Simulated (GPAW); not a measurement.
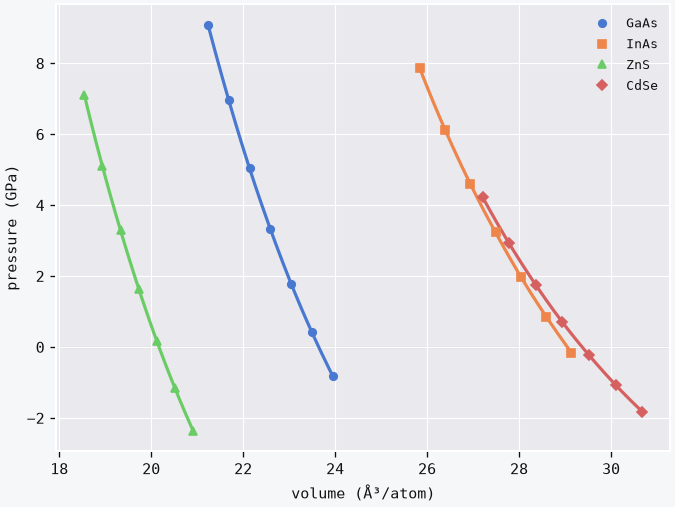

Plotted: pressure against volume, with one curve for each compound, for CdSe, GaAs, InAs and ZnS (all in space group F-43m (No. 216)).

Computed with GPAW 26.7.0: PAW DFT in plane waves, on a grid or in atomic orbitals, no spin polarisation; energies at scaled volumes of the given cell, shape and fractions fixed, counted from the fit's minimum, third-order Birch-Murnaghan fit. Level: TPSS.

```tsv
setting	value
occupations	Fermi–Dirac
smearing width	0.05 eV
potentials	GPAW PAW data sets (gpaw data 1.2.1)
wave cutoff	600 eV
```

Settings that differ: GaAs: k mesh 8×8×8; InAs: k mesh 6×6×6; ZnS: k mesh 7×7×7; CdSe: k mesh 6×6×6.

> Order the curves by fitted equilibrium volume, smallest first.

ZnS 20.192, GaAs 23.645, InAs 29.072, CdSe 29.375 Å³/atom.

> Order the curves by fitted bulk modulus, smallest first.

CdSe 47.0, InAs 50.7, GaAs 65.8, ZnS 70.5 GPa.

> For GaAs: read off the course of the pressure.

It falls from 9.09 GPa at volume 21.23 Å³/atom to −0.81 GPa at 23.95 Å³/atom, and changes sign near 23.65 Å³/atom.

> For InAs: how does the pressure vary with volume?

It falls from 7.86 GPa at volume 25.84 Å³/atom to −0.16 GPa at 29.14 Å³/atom, and changes sign near 29.05 Å³/atom.

> For ZnS: read off the course of the pressure.

It falls from 7.12 GPa at volume 18.54 Å³/atom to −2.36 GPa at 20.91 Å³/atom, and changes sign near 20.17 Å³/atom.

Note: the fit and the printed pressures may not fully agree, or the minimum may lie near the end of the range.

Run times: 4 timed runs behind this (TPSS equation of state; inputs of 2 atoms) took 4.2 to 5.4 min of wall time each, on one thread of various Arm Neoverse and Intel Xeon processors. The hosts were shared with other jobs.
